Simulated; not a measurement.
# A series of single points on HfO$_{2}$

System: HfO$_{2}$ (Pmmn, 6 atoms in the cell).
Method: DFT PBE, scalar-relativistic, plane waves, PAW, no spin polarisation.

The 7 runs differ only in the geometry, by a strain of the cell at fixed fractional positions. Against run 4, the strain is εxx = η. The structure derives from a Materials Project entry.

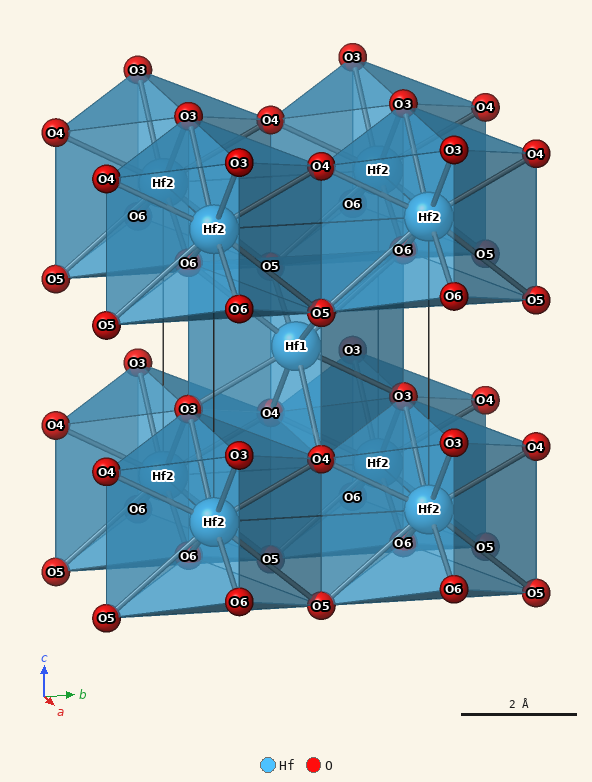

Figure 1. The structure of run 4 (polyhedral view of the cell of the calculation, set on other vectors, seen slightly off an axis; polyhedra are completed across the faces of the cell; atoms are numbered from 1 in the order of the input).

**Input of run 4**
```yaml
crystal:
  lattice:
    - [3.8746276428, 0.0, 0.0]
    - [0.0, 3.604304784, 0.0]
    - [0.0, 0.0, 5.2639672632]
  atoms:
    - { symbol: Hf, position: [0.5, 0.5, 0.5] }
    - { symbol: Hf, position: [0.0, 0.0, 0.0] }
    - { symbol: O, position: [0.0, 0.5, 0.6932520948] }
    - { symbol: O, position: [0.5, 0.0, 0.8067479052] }
    - { symbol: O, position: [0.5, 0.0, 0.3067479052] }
    - { symbol: O, position: [0.0, 0.5, 0.1932520948] }
basis:
  ecutwfc: 420
kpoints:
  mp_grid: { grid: [6, 6, 4] }
hamiltonian:
  xc: pbe
scf:
  occupations: { method: gaussian, width: 0.05 }
output:
  forces: true
  stress: true
  eigenvalues: true
```

Command:
```bash
dft run input.yaml --threads 1 --pin off --max-ram 2560MiB --backend cpu --events-out ev --progress --plain --runs-dir out
```

Lattice vectors (Å) and fractional positions of run 4:
```
   3.874628    0.000000    0.000000
   0.000000    3.604305    0.000000
   0.000000    0.000000    5.263967
Hf  0.500000  0.500000  0.500000
Hf  0.000000  0.000000  0.000000
O   0.000000  0.500000  0.693252
O   0.500000  0.000000  0.806748
O   0.500000  0.000000  0.306748
O   0.000000  0.500000  0.193252
```

Run 6 differs from it as follows:
```diff
-    - [3.8746276428, 0.0, 0.0]
+    - [4.0771895717, 0.0, 0.0]
```

**Results, with one run withheld**

```tsv
run	strain parameter η (%)	free energy per atom, from the lowest run given (meV)	pressure (GPa)	gap on the mesh (eV)
1	−17.4419	242.40	42.73	4.85
2	−13.9535	82.59	24.65	4.79
3	−10.4651	0.00	10.71	4.73
4	0.0000	47.27	−14.25	4.15
5	3.4884	121.95	−18.81	3.89
6	5.2279	?	?	?
7	6.9767	212.37	−22.13	3.66
```

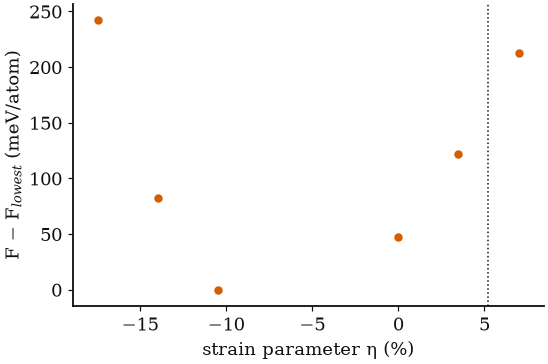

Figure 2. Free energy per atom of the runs given; the dotted line marks run 6.

Estimate the energy of run 6 from the others.

A cubic polynomial in the coordinate, fitted to the 6 runs given, misses them by at most 2.05 meV per atom. With x = η + 5.2326, it reads F = −23.425 + 5.8465 x + 1.6775 x² − 0.047445 x³ (meV per atom). At run 6 it gives 166.98 meV per atom, and the run itself gives 165.47. The fit has its minimum at η = −6.8625 %. The gap on the mesh goes, without turning, from 4.85 eV in run 1 to 3.66 eV in run 7; run 6 has 3.77 eV. These are gaps of this functional on this mesh, which can miss the band edges; they aren't the measured gap.

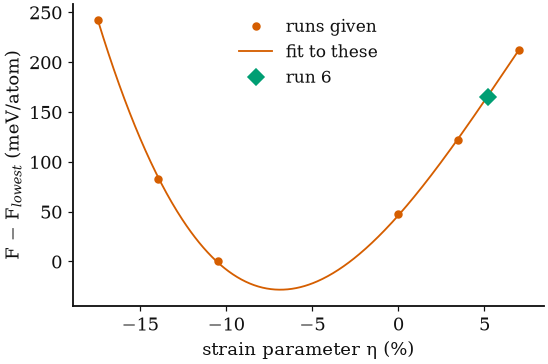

Figure 3. The fit and the withheld run.

**Output, shortened to warnings, some set-up lines, iterations and results (run 6)**
```
Basis set: ecut = 420 eV, 1501 PW (Γ), exchange–correlation on 60×50×72 points (8 copies of the dense FFT grid, shifted against one another)
Symmetry: 8 space group operations
k-points: 48 of 144
Initial density: superposition of atomic densities (neutral atoms: chi_scale 0, normalization atom), corrected by the library's trained network
[...]
SCF iter   1: F=—  HF=-33721.900372 eV  |F-HF|=—  |Δ(HF+E_count)|=         —  Δρ=2.80e-3  dr2=1.81e-3  ethr=1.77e-3  ⟨swp⟩=5.5  Hψ=7015  notcnv=0
SCF iter   2: F=—  HF=-33721.902165 eV  |F-HF|=—  |Δ(HF+E_count)|=   1.79e-3  Δρ=1.49e-3  dr2=5.45e-4  ethr=2.38e-6  ⟨swp⟩=2.3  Hψ=4364  notcnv=0
SCF iter   3: F=—  HF=-33721.902546 eV  |F-HF|=—  |Δ(HF+E_count)|=   3.82e-4  Δρ=5.84e-4  dr2=2.00e-4  ethr=7.17e-7  ⟨swp⟩=2.0  Hψ=3516  notcnv=0
SCF iter   4: F=—  HF=-33721.902511 eV  |F-HF|=—  |Δ(HF+E_count)|=   3.59e-5  Δρ=1.34e-4  dr2=8.29e-6  ethr=2.63e-7  ⟨swp⟩=2.0  Hψ=3494  notcnv=0
SCF iter   5: F=—  HF=-33721.902331 eV  |F-HF|=—  |Δ(HF+E_count)|=   1.80e-4  Δρ=5.68e-5  dr2=1.67e-6  ethr=1.09e-8  ⟨swp⟩=2.4  Hψ=3644  notcnv=0
SCF iter   6: F=—  HF=-33721.902332 eV  |F-HF|=—  |Δ(HF+E_count)|=   1.59e-6  Δρ=2.12e-5  dr2=3.04e-7  ethr=2.20e-9  ⟨swp⟩=2.0  Hψ=3813  notcnv=0
SCF iter   7: F=-33721.902332 eV  HF=-33721.902332 eV  |F-HF|=4.39e-8  |Δ(HF+E_count)|=   1.79e-9  Δρ=7.91e-6  dr2=3.51e-8  ethr=1.32e-10  ⟨swp⟩=7.8  Hψ=9326  notcnv=0
SCF 1 converged in 7 iterations: F = -33721.902332 eV  dr2 = 3.51e-8
SCF converged after 7 iterations
Free energy (F): -33721.902332 eV
Harris-Foulkes:  -33721.902332 eV  (|F-HF|=4.39e-8)
Internal energy: -33721.902332 eV  (E = F + TS)
E sigma→0 (E₀):  -33721.902332 eV
Fermi energy:    14.376372 eV
--- Per-component energies (eV) ---
  E_band       = -158.123750
  E_kinetic    = 1522.387418
  E_local      = -12571.493629  (includes V_loc(G=0)·N_el)
  E_nonlocal   = -2297.085077
  E_hartree    = 5685.965119
  E_xc         = -889.409686
  E_vxc        = -901.332548  (∫ρ·V_xc dr)
  E_paw        = -14481.151967  (= ΣΔE_a)
  E_vpaw       = 2717.467027  (= ΣTr[D̂ρ^β])
  E_aug_tail   = 0.009657  (compensation charges beyond the density's cutoff)
  E_ewald      = -10691.124167
  E_smearing   = -0.000000  (= −TS)
  E_closure    = 0.000000  (closes the sum)
  Σ components = -33721.902332   (vs F -33721.902332, Δ=0.00e0)
--- Forces (eV/Å), atoms counted from 1 ---
  atom   1  Hf    -0.00000000     0.00000000     1.67390334
  atom   2  Hf     0.00000000    -0.00000000    -1.67390334
  atom   3  O     -0.00000000     0.00000000    -0.42896644
  atom   4  O      0.00000000    -0.00000000     0.42896644
  atom   5  O     -0.00000000     0.00000000    -0.10909268
  atom   6  O      0.00000000    -0.00000000     0.10909268
  max |Σ_I F_I| component: 0.00e0 eV/Å
--- Stress (GPa, compression-positive) ---
      -33.982966       0.000000       0.000000
        0.000000     -20.112708       0.000000
        0.000000       0.000000      -7.701718
  P = ⅓ Tr σ = -20.5991 GPa (-205.991 kbar)
```

Notes: Spin–orbit coupling is left out, which matters for Hf.

Time and hardware: 7 timed runs behind this (PBE single point; inputs of 6 atoms) needed 6.1 to 7.6 s of wall time each (median 7 s), on one thread of Arm Neoverse V2. The hosts were shared, so the times are rough. The program was a development build.
